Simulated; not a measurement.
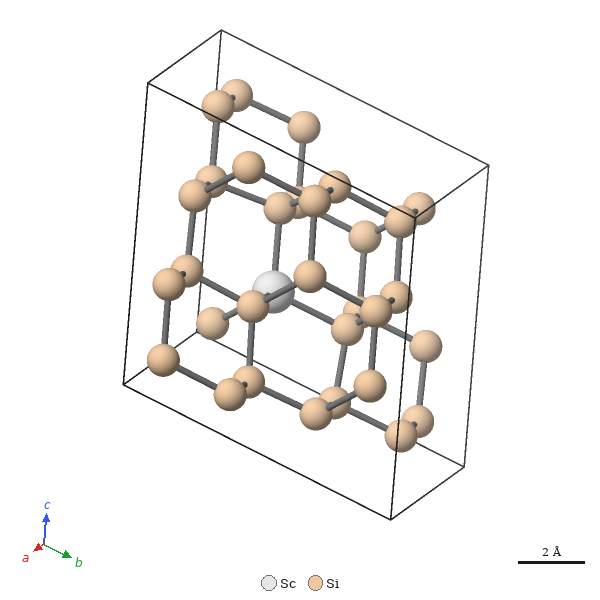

Shown here is a ball-and-stick view of the crystal, taken slightly off an axis. The supercell is drawn as a box. The host is Si, in a cell of 32 sites, and the cell is neutral.

Question: How does this supercell depart from the perfect host?

Answer: Scandium on a silicon site (a substitutional impurity). It is bonded to four Si in a tetrahedral arrangement at about 2.6 Å.

Theory: DFT PBEsol, scalar-relativistic, plane waves, PAW. Numerical settings: E_cut = 420 eV, 2×2×2 k-mesh, Gaussian smearing of 0.02 eV, collinear spins.

Question: Does the defect carry a magnetic moment?

Answer: Yes, a net moment of 1.0 μB per cell in this solution.

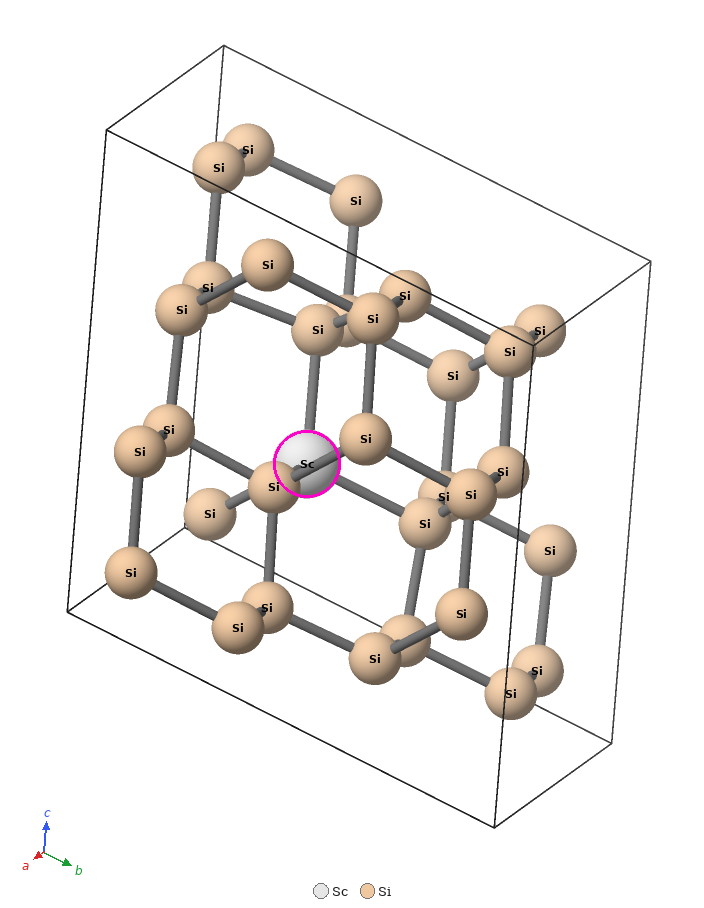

The same cell with a ring at the defect's site.

The atoms were relaxed in the host's cell with DFT PBEsol, scalar-relativistic, plane waves, PAW.

Time and hardware: the PBEsol relaxation behind this (32 atoms in its input) needed 30 s of wall time on 8 threads of Arm Neoverse V1, with a peak memory of 1.6 GiB. The machine was shared, so the time is rough. The program was a development build.
